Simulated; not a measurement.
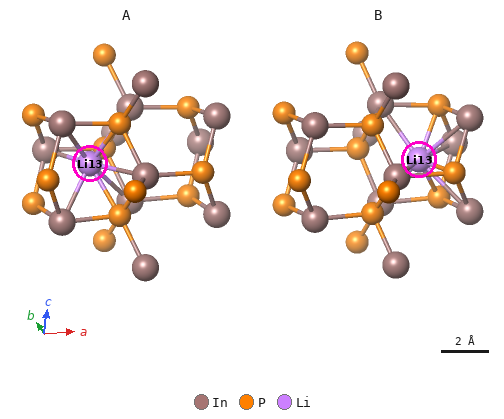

The two relaxed end points of a path for a defect cell of composition LiIn6P6 (13 atoms in the cell). The picture is a ball-and-stick view of the atoms within 5.3 Å of the middle of the path, seen slightly off an axis. The moving atom is ringed, with any periodic copies. Bonds to atoms that aren't drawn are left out.

These are results of DFT PBEsol, scalar-relativistic, plane waves, PAW, not measurements.

The input:
```yaml
crystal:
  lattice:
    - [0.0, 0.0, 6.8109863045]
    - [0.0, 7.1857340302, 0.0]
    - [-6.223028215, -3.5928670151, 0.0]
  atoms:
    - { symbol: In, position: [0.5046237974, 0.3373396545, 0.3369320386] }
    - { symbol: In, position: [0.5046271978, 1.0004075942, 0.6630668595] }
    - { symbol: In, position: [0.5042784268, 0.6634362409, 1.0000000072] }
    - { symbol: In, position: [-0.003145015, 0.6452429484, 0.6457870343] }
    - { symbol: In, position: [-0.003488013, 0.3541298194, 1.0000001356] }
    - { symbol: In, position: [-0.0031430949, 0.9994560677, 0.3542089509] }
    - { symbol: P, position: [0.8782271791, 0.3179943702, 0.3183984429] }
    - { symbol: P, position: [0.8782307083, 0.9995953483, 0.6815995313] }
    - { symbol: P, position: [0.8779247359, 0.6812771887, 0.999999437] }
    - { symbol: P, position: [0.3716272677, 0.6690658704, 0.6686612331] }
    - { symbol: P, position: [0.3714644431, 0.3316204006, 0.9999999928] }
    - { symbol: P, position: [0.3716283721, 1.0004046517, 0.3313397891] }
    - { symbol: Li, position: [0.2111957742, 0.0006082845, -3.8157e-06] }
basis:
  ecutwfc: 420
  xc_grid: 2
kpoints:
  mp_grid: { grid: [2, 2, 2], shift: [0.0, 0.0, 0.0] }
hamiltonian:
  xc: pbesol
scf:
  occupations: { method: gaussian, width: 0.02 }
output:
  forces: true
neb:
  images: 5
  f_tol: 0.05
  max_iterations: 70
  order_check: false
  final_atoms:
    - { symbol: In, position: [0.496511987, 0.3541296838, 0.3541298194] }
    - { symbol: In, position: [0.496854985, 0.9994559141, 0.6452429484] }
    - { symbol: In, position: [0.4968569051, 0.6452471168, 0.9994560677] }
    - { symbol: In, position: [0.0042784268, 0.6634362338, 0.6634362409] }
    - { symbol: In, position: [0.0046271978, 0.3373407348, 1.0004075942] }
    - { symbol: In, position: [0.0046237974, 1.0004076159, 0.3373396545] }
    - { symbol: P, position: [0.8714644431, 0.3316204078, 0.3316204006] }
    - { symbol: P, position: [0.8716272677, 1.0004046373, 0.6690658704] }
    - { symbol: P, position: [0.8716283721, 0.6690648626, 1.0004046517] }
    - { symbol: P, position: [0.3779247359, 0.6812777516, 0.6812771887] }
    - { symbol: P, position: [0.3782307083, 0.317995817, 0.9995953483] }
    - { symbol: P, position: [0.3782271791, 0.9995959273, 0.3179943702] }
    - { symbol: Li, position: [0.7111957742, 0.0006121002, 0.0006082845] }
```

Command:
```bash
dft run input.yaml --threads 4 --pin off --max-ram 10240MiB --backend cpu --events-out ev --progress --plain --runs-dir out
```

### Predict the minimum-energy path and its barrier.

The two ends have the same energy, and the highest point, image 3, lies 0.45 eV above the start. The Li atom travels furthest, 3.41 Å from end to end, along +a, on a straight line. At the highest image its nearest neighbour (P) is 2.36 Å away, against 2.62 Å at the start, and the surrounding atoms stand up to 0.13 Å off the mean of their end positions. The band converged in 5 iterations, with a climbing image at the top.

Energies of the converged images:

```json
{"image": "0", "path (Å)": "0.00", "E (eV)": "0.000"}
{"image": "1", "path (Å)": "0.54", "E (eV)": "0.080"}
{"image": "2", "path (Å)": "1.09", "E (eV)": "0.314"}
{"image": "3", "path (Å)": "1.63", "E (eV)": "0.452"}
{"image": "4", "path (Å)": "2.23", "E (eV)": "0.302"}
{"image": "5", "path (Å)": "2.83", "E (eV)": "0.082"}
{"image": "6", "path (Å)": "3.43", "E (eV)": "0.000"}
```

The geometry at the top of the path:

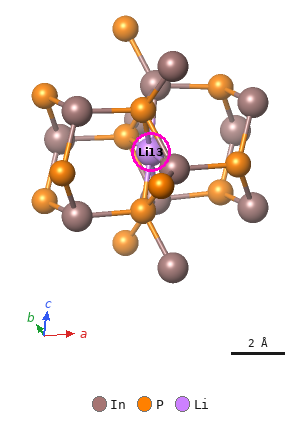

Limits of the set-up: the k-point mesh may be coarse for a cell with partly filled bands; the periodic images lie only 6.8 Å apart, so the values are limited by the cell's size.

Cost: the PBEsol path search behind this (13 atoms in its input) took 76 s (wall time) on 4 threads of virtual AMD Turin (Zen 5), with a peak memory of 1.6 GiB. The host was shared, and the program was a development build.
